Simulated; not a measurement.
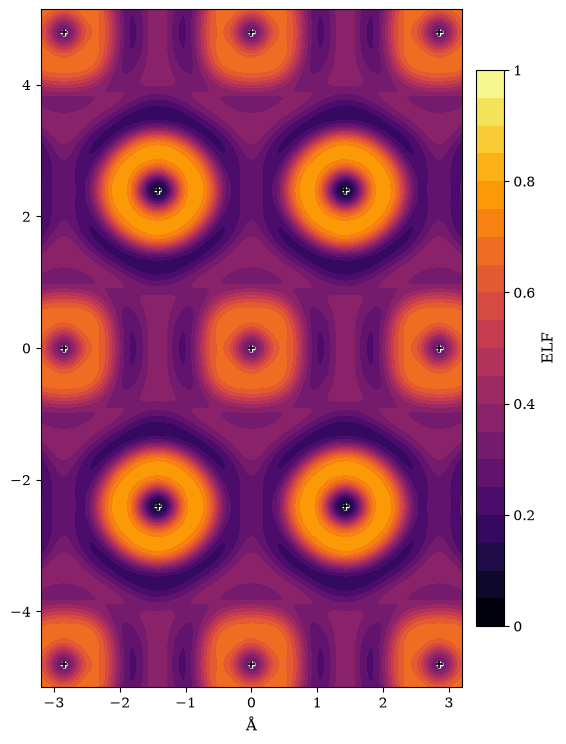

The ELF on a plane through atoms (crosses mark nuclei in the plane).

These are results of an electronic-structure code, Kohn-Sham DFT of a periodic cell, PBEsol, built-in PAW, not measurements.

Candidates:
A. BiTe, a = 4.85 Å, b = 4.85 Å, c = 9.95 Å, α = 90.00°, β = 90.00°, γ = 120.00°. Space group R-3m; a structure from a database of computed crystals, not necessarily the ambient phase; computed pressure about −2 GPa in this cell.
B. NbIr, a = 2.85 Å, b = 2.85 Å, c = 3.86 Å, α = 90.00°, β = 90.00°, γ = 90.00°. Space group P4/mmm; computed pressure about −2 GPa in this cell.

> Which candidate gave the map?

Candidate B: NbIr on the (011̄) plane of the conventional cell, which holds Ir and Nb. Nb–Ir (2.79 Å): the ELF is about 0.30 at the midpoint. Ir–Ir (2.85 Å): the ELF is about 0.40 at the midpoint.

Of two timed runs behind this (PBEsol single point; inputs of 2 atoms), the shorter took 1.4 s of wall time and the longer 2.7 s, on 2 threads of Arm Neoverse V1. The hosts were shared with other jobs. The program was a development build.
